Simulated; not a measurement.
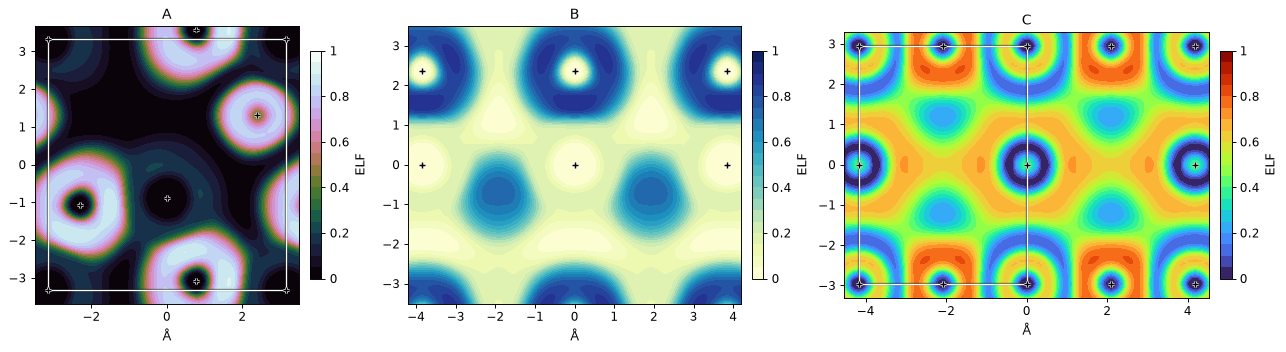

The electron localisation function of 3 systems, each on a plane through atoms (crosses mark nuclei in the plane).

Computed with DFT PBE, scalar-relativistic, plane waves, PAW.

System 1: ZnS, the (010) plane of the conventional cell. Space group P6₃mc; a structure from a database of computed crystals, not necessarily the ambient phase.

```
CELL_PARAMETERS angstrom
3.84407 0.00000 0.00000
-1.92203 3.32906 0.00000
0.00000 0.00000 6.30464
ATOMIC_POSITIONS crystal
Zn 0.33333 0.66667 0.00027
Zn 0.66667 0.33333 0.50027
S 0.33333 0.66667 0.37473
S 0.66667 0.33333 0.87473
```

System 2: Ti$_{3}$AlC, the (110) plane of the conventional cell. Space group Pm-3m; a structure from a database of computed crystals, not necessarily the ambient phase; computed without spin polarisation.

```xyz
5
Lattice="4.1789 0.0000 0.0000 0.0000 4.1789 0.0000 0.0000 0.0000 4.1789" Properties=species:S:1:pos:R:3 pbc="T T T"
Ti    2.0894    2.0894    0.0000
Ti    2.0894    0.0000    2.0894
Ti    0.0000    2.0894    2.0894
Al    0.0000    0.0000    0.0000
C     2.0894    2.0894    2.0894
```

System 3: Zn$_{6}$S$_{6}$F (cell charge −1, with a compensating background) (cell with a defect), the (011̄) plane of the calculation cell. 

Match each panel to its system.

Panel A is system 3, Zn$_{6}$S$_{6}$F: the plane holds Zn, S and F. Zn–F (2.16 Å): the ELF is about 0.10 at the midpoint (no shared electron pair shows on this line). Panel B is system 1, ZnS: the plane holds Zn and S. Zn–S (2.36 Å): the ELF peaks at about 0.90 in the valence shell of S, 0.9 Å from its nucleus, and is about 0.55 at the midpoint. Panel C is system 2, Ti$_{3}$AlC: the plane holds Ti, Al and C. Ti–C (2.09 Å): the ELF peaks at about 0.75 in the valence shell of C, 0.7 Å from its nucleus, and is about 0.20 at the midpoint.

Wall times: PBE relaxation (13 atoms), 22 s on 4 threads; PBE cell relaxation (2 runs, 4 to 5 atoms), 11 to 35 s each on 1 to 2 threads. They ran on Arm Neoverse V2 or Intel Xeon Platinum 8259CL (Skylake/Cascade Lake). Launch command of the longest: `dft run input.yaml --threads 1 --pin off --max-ram 2560MiB --backend cpu --events-out ev --progress --plain --runs-dir out`. The times give a sense of scale, and aren't a controlled comparison. The hosts were shared with other jobs. The program was a development build.
